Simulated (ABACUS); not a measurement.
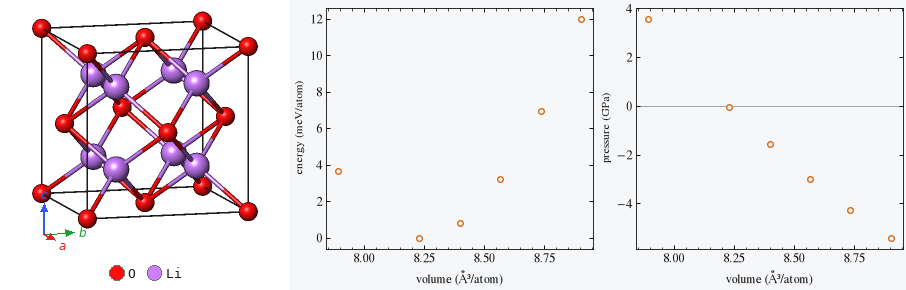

The plot gives the computed energy and pressure against volume for Li₂O, space group Fm-3m (No. 225). The conventional cell is drawn beside the plot.

The given structure:
```xyz
3
Lattice="0.0000 2.3269 2.3269 2.3269 0.0000 2.3269 2.3269 2.3269 0.0000" Properties=species:S:1:pos:R:3 pbc="T T T"
O     0.0000    0.0000    0.0000
Li    1.1634    1.1634    1.1634
Li    3.4903    3.4903    3.4903
```

Method: DFT in plane waves or numerical atomic orbitals with pseudopotentials, no spin polarisation; energies at scaled volumes of the given cell, shape and fractions fixed, counted from the fit's minimum, third-order Birch-Murnaghan fit (ABACUS 3.10.1). Level: PBE.

| setting | value |
| --- | --- |
| k mesh | 10×10×10 |
| occupations | Fermi–Dirac |
| smearing width | 0.05 eV |
| potentials | PseudoDojo NC SR 0.4.1 PBE standard |
| wave cutoff | 1143 eV |
| density cutoff | 4572 eV |
| program settings | basis pw |

The point at volume 8.0628 Å³/atom is left out of the plot. What does the calculation give there?

| volume (Å³/atom) | energy (meV/atom) | pressure (GPa) |
| --- | --- | --- |
| 8.0628 | 0.89 | 1.68 |

Timing: 8 timed runs behind this (PBE equation of state; inputs of 3 atoms) needed 3.4 to 29 s of wall time each (median 4.3 s), on 4 MPI ranks of Intel Xeon Platinum 8581C (Emerald Rapids). Launch command: `OMP_NUM_THREADS=1 mpirun -np 4 abacus > log`. The hosts were shared, so the times are rough.
